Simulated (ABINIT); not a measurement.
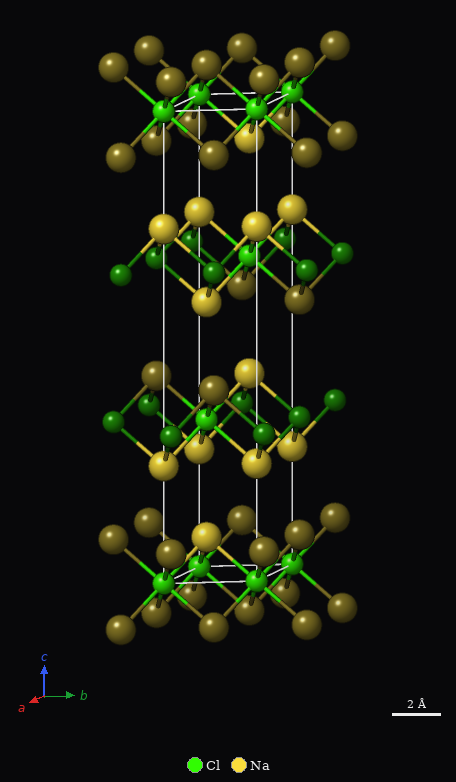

The structure (ball-and-stick view of the cell 3 times as large as that of the calculation, set on its symmetry axes, seen slightly off an axis; neighbours outside the cell are drawn fainter). An atom can appear more than once, as a periodic image. Near neighbours in the periodic cell (some may lie outside the picture): Cl has 6 Na at 2.84 Å; Na has 3 Cl at 2.84 Å.

Optical-spectrum calculation of Na2Cl (part 1 of 2)

The run: optical-spectrum calculation of Na2Cl (R-3m, 3 atoms in the cell). Method and program: Kohn-Sham DFT of a periodic cell, LDA-PZ, PseudoDojo NC SR LDA v0.4.1 standard, no spin polarisation (ABINIT 10.8.3).

The structure derives from a Materials Project entry.

Log
```
.Version 10.8.3 of ABINIT
 DATASET    1 : space group R-3 m (#166); Bravais hR (rhombohedral)
================================================================================
 Values of the parameters that define the memory need for DATASET  1.
     intxc =       0    ionmov =       0      iscf =       7    lmnmax =       6
     lnmax =       6     mgfft =      80  mpssoang =       3    mqgrid =    3001
     natom =       3  nloc_mem =       1    nspden =       1   nspinor =       1
    nsppol =       1      nsym =      12    n1xccc =    2501    ntypat =       2
    occopt =       3   xclevel =       1
       mpw =        7395          nfft =      512000          nkpt =          65
================================================================================
================================================================================

 DATASET    2 : space group R-3 m (#166); Bravais hR (rhombohedral)
================================================================================
 Values of the parameters that define the memory need for DATASET  2.
     intxc =       0    ionmov =       0      iscf =      -3    lmnmax =       6
     lnmax =       6     mgfft =      80  mpssoang =       3    mqgrid =    3001
     natom =       3  nloc_mem =       1    nspden =       1   nspinor =       1
    nsppol =       1      nsym =      12    n1xccc =    2501    ntypat =       2
    occopt =       3   xclevel =       1
       mpw =        7395          nfft =      512000          nkpt =          65
================================================================================
================================================================================

 DATASET    3 : space group R-3 m (#166); Bravais hR (rhombohedral)
================================================================================
 Values of the parameters that define the memory need for DATASET  3.
     intxc =       0    ionmov =       0      iscf =       7    lmnmax =       6
     lnmax =       6     mgfft =      80  mpssoang =       3    mqgrid =    3001
     natom =       3  nloc_mem =       1    nspden =       1   nspinor =       1
    nsppol =       1      nsym =      12    n1xccc =    2501    ntypat =       2
    occopt =       3   xclevel =       1
       mpw =        7395          nfft =      512000          nkpt =          65
================================================================================
================================================================================

--------------------------------------------------------------------------------
------------- Echo of variables that govern the present computation ------------
--------------------------------------------------------------------------------
 -outvars: echo values of preprocessed input variables --------
            acell      1.0000000000E+00  1.0000000000E+00  1.0000000000E+00 Bohr
              amu      3.54527000E+01  2.29897680E+01
             ecut      4.00000000E+01 Hartree
           getden1          0
           getden2          1
           getden3          0
           getwfk1          0
           getwfk2          0
           getwfk3          2
             iscf1          7
             iscf2         -3
             iscf3          7
                       outvar_i_n : Printing only first  50 k-points.
              ixc           2
           jdtset        1    2    3
                       outvar_i_n : Printing only first  50 k-points.
         kptrlatt        8    0    0      0    8    0      0    0    8
          kptrlen      5.94851676E+01
            natom           3
            nband1         17
            nband2         22
            nband3         18
           nbdbuf1          0
           nbdbuf2          4
           nbdbuf3          0
           ndtset           3
            ngfft          80      80      80
             nkpt          65
            nstep1         80
            nstep2        120
            nstep3         80
             nsym          12
           ntypat           2
                       prtocc : prtvol=0, do not print more k-points.
                       prtocc : prtvol=0, do not print more k-points.
                       prtocc : prtvol=0, do not print more k-points.
           occopt           3
        optdriver1          0
        optdriver2          0
        optdriver3          8
           prtden1          1
           prtden2          0
           prtden3          1
        prtebands           0
           prteig           0
           prtevk1          0
           prtevk2          0
           prtevk3          1
            prtwf1          0
            prtwf2          1
            prtwf3          1
            rprim      3.7178229774E+00  2.1464860968E+00  1.2716113765E+01
                      -3.7178229774E+00  2.1464860968E+00  1.2716113765E+01
                       0.0000000000E+00 -4.2929721937E+00  1.2716113765E+01
          spgroup         166
           tolvrs1     1.00000000E-12
           tolvrs2     0.00000000E+00
           tolvrs3     0.00000000E+00
           tolwfr1     0.00000000E+00
           tolwfr2     1.00000000E-12
           tolwfr3     0.00000000E+00
           tsmear      1.83746611E-03 Hartree
            typat      1  2  2
         wfk_task1          0
         wfk_task2          0
         wfk_task3          7
                       outvars : Printing only first  50 k-points.
           xangst      0.0000000000E+00  0.0000000000E+00  0.0000000000E+00
                       1.8409216731E-17 -2.1348302902E-17  5.0251271202E+00
                       5.6919288949E-17 -2.7670712241E-16  1.5162105713E+01
            xcart      0.0000000000E+00  0.0000000000E+00  0.0000000000E+00
                       3.4788377814E-17 -4.0342445738E-17  9.4961140050E+00
                       1.0756186739E-16 -5.2290067845E-16  2.8652227289E+01
             xred      0.0000000000E+00  0.0000000000E+00  0.0000000000E+00
                       2.4892600000E-01  2.4892600000E-01  2.4892600000E-01
                       7.5107400000E-01  7.5107400000E-01  7.5107400000E-01
            znucl       17.00000   11.00000

================================================================================

 chkinp: Checking input parameters for consistency, jdtset=   1.

 chkinp: Checking input parameters for consistency, jdtset=   2.

 chkinp: Checking input parameters for consistency, jdtset=   3.

================================================================================
== DATASET  1 ==================================================================

--- !DatasetInfo
iteration_state: {dtset: 1, }
dimensions: {natom: 3, nkpt: 65, mband: 17, nsppol: 1, nspinor: 1, nspden: 1, mpw: 7395, }
cutoff_energies: {ecut:  40.0, pawecutdg:  -1.0, }
electrons: {nelect:   2.50000000E+01, charge:   0.00000000E+00, occopt:   3.00000000E+00, tsmear:   1.83746611E-03, }
meta: {optdriver: 0, ionmov: 0, optcell: 0, iscf: 7, paral_kgb: 0, }
...

 Exchange-correlation functional for the present dataset will be:
  LDA: Perdew-Zunger-Ceperley-Alder - ixc=2
  J.P.Perdew and A.Zunger, PRB 23, 5048 (1981)

 Real(R)+Recip(G) space primitive vectors, cartesian coordinates (Bohr,Bohr^-1):
 R(1)=  3.7178230  2.1464861 12.7161138  G(1)=  0.1344873  0.0776463  0.0262135
 R(2)= -3.7178230  2.1464861 12.7161138  G(2)= -0.1344873  0.0776463  0.0262135
 R(3)=  0.0000000 -4.2929722 12.7161138  G(3)=  0.0000000 -0.1552926  0.0262135
 Unit cell volume ucvol=  6.0886701E+02 bohr^3
 Angles (23,13,12)=  3.21637608E+01  3.21637608E+01  3.21637608E+01 degrees

 getcut: wavevector=  0.0000  0.0000  0.0000  ngfft=  80  80  80
         ecut(hartree)=     40.000   => boxcut(ratio)=   2.09371

--- Pseudopotential description ------------------------------------------------
- pspini: atom type   1  psp file is ./Cl.upf
  17.00000   7.00000  180309                  znucl, zion, pspdat
12 -1012 2 -1 1016                            pspcod,pspxc,lmax,lloc,mmax
     nproj     2     2     2

- pspini: atom type   2  psp file is ./Na.upf
  11.00000   9.00000  180309                  znucl, zion, pspdat
12 -1012 1 -1 1968                            pspcod,pspxc,lmax,lloc,mmax
     nproj     2     2     0

   6.90809537E+02                                ecore*ucvol(ha*bohr**3)
--------------------------------------------------------------------------------

================================================================================

--- !BeginCycle
iteration_state: {dtset: 1, }
solver: {iscf: 7, nstep: 80, nline: 4, wfoptalg: 0, }
tolerances: {tolvrs: 1.00E-12, }
...

     iter   Etot(hartree)      deltaE(h)  residm     vres2
 ETOT  1  -107.60371822559    -1.076E+02 4.804E-01 7.041E+02
 ETOT  2  -107.73962163526    -1.359E-01 7.590E-03 8.908E+01
 ETOT  3  -107.74258278604    -2.961E-03 4.296E-03 5.529E+01
 ETOT  4  -107.74279389771    -2.111E-04 1.228E-03 1.785E+01
 ETOT  5  -107.74287883679    -8.494E-05 6.053E-04 5.983E-01
 ETOT  6  -107.74288498512    -6.148E-06 1.608E-03 4.370E-02
 ETOT  7  -107.74288702136    -2.036E-06 2.598E-04 1.531E-03
 ETOT  8  -107.74288710874    -8.738E-08 4.681E-04 9.108E-06
 ETOT  9  -107.74288710882    -8.235E-11 1.459E-04 1.076E-06
 ETOT 10  -107.74288710886    -4.228E-11 1.079E-04 4.173E-08
 ETOT 11  -107.74288710887    -6.864E-12 1.465E-04 4.469E-09
 ETOT 12  -107.74288710888    -1.197E-11 9.139E-05 7.009E-11
 ETOT 13  -107.74288710887     1.664E-11 1.094E-04 7.607E-12
 ETOT 14  -107.74288710887    -1.279E-13 6.022E-05 2.650E-12
 ETOT 15  -107.74288710887    -1.279E-12 6.576E-05 2.078E-14

 At SCF step   15       vres2   =  2.08E-14 < tolvrs=  1.00E-12 =>converged.

 Cartesian components of stress tensor (hartree/bohr^3)
  sigma(1 1)=  5.94319237E-05  sigma(3 2)=  0.00000000E+00
  sigma(2 2)=  5.94319236E-05  sigma(3 1)=  0.00000000E+00
  sigma(3 3)=  5.99001366E-05  sigma(2 1)=  0.00000000E+00

--- !ResultsGS
iteration_state: {dtset: 1, }
comment   : Summary of ground state results
lattice_vectors:
- [  3.7178230,   2.1464861,  12.7161138, ]
- [ -3.7178230,   2.1464861,  12.7161138, ]
- [  0.0000000,  -4.2929722,  12.7161138, ]
lattice_lengths: [  13.42122,   13.42122,   13.42122, ]
lattice_angles: [ 32.164,  32.164,  32.164, ] # degrees, (23, 13, 12)
lattice_volume:   6.0886701E+02
convergence: {deltae: -1.279E-12, res2:  2.078E-14, residm:  6.576E-05, diffor: null, }
etotal    :  -1.07742887E+02
entropy   :   0.00000000E+00
fermie    :   6.20104701E-02
cartesian_stress_tensor: # hartree/bohr^3
- [  5.94319237E-05,   0.00000000E+00,   0.00000000E+00, ]
- [  0.00000000E+00,   5.94319236E-05,   0.00000000E+00, ]
- [  0.00000000E+00,   0.00000000E+00,   5.99001366E-05, ]
pressure_GPa:  -1.7531E+00
xred      :
- [  0.0000E+00,   0.0000E+00,   0.0000E+00, Cl]
- [  2.4893E-01,   2.4893E-01,   2.4893E-01, Na]
- [  7.5107E-01,   7.5107E-01,   7.5107E-01, Na]
cartesian_forces: # hartree/bohr
- [ -3.11064385E-19,  -2.89120579E-19,  -1.44560290E-19, ]
- [  3.69027950E-19,  -7.60060943E-19,   2.00457286E-03, ]
- [ -5.79635650E-20,   1.04918152E-18,  -2.00457286E-03, ]
force_length_stats: {min:   4.48608335E-19, max:   2.00457286E-03, mean:   1.33638191E-03, }
...

 Integrated electronic density in atomic spheres:
 ------------------------------------------------
 Atom  Sphere_radius  Integrated_density
    1        2.00000          5.05083890
    2        2.00000          7.93204514
    3        2.00000          7.93204514
================================================================================

 ----iterations are completed or convergence reached----

 Mean square residual over all n,k,spin=   76.807E-09; max=  65.761E-06
 reduced coordinates (array xred) for    3 atoms
       0.000000000000      0.000000000000      0.000000000000
       0.248926000000      0.248926000000      0.248926000000
       0.751074000000      0.751074000000      0.751074000000
 rms dE/dt=  2.0813E-02; max dE/dt=  2.5490E-02; dE/dt below (all hartree)
    1       0.000000000000      0.000000000000      0.000000000000
    2      -0.025490376576     -0.025490376576     -0.025490376576
    3       0.025490376576      0.025490376576      0.025490376576

 cartesian coordinates (angstrom) at end:
    1      0.00000000000000     0.00000000000000     0.00000000000000
    2      0.00000000000000    -0.00000000000000     5.02512712018736
    3      0.00000000000000    -0.00000000000000    15.16210571281264
```

The ABINIT run behind this (3 atoms in its input) needed 15 min of wall time on one thread of AMD EPYC 9R45 (Zen 5). The host was shared with other jobs.
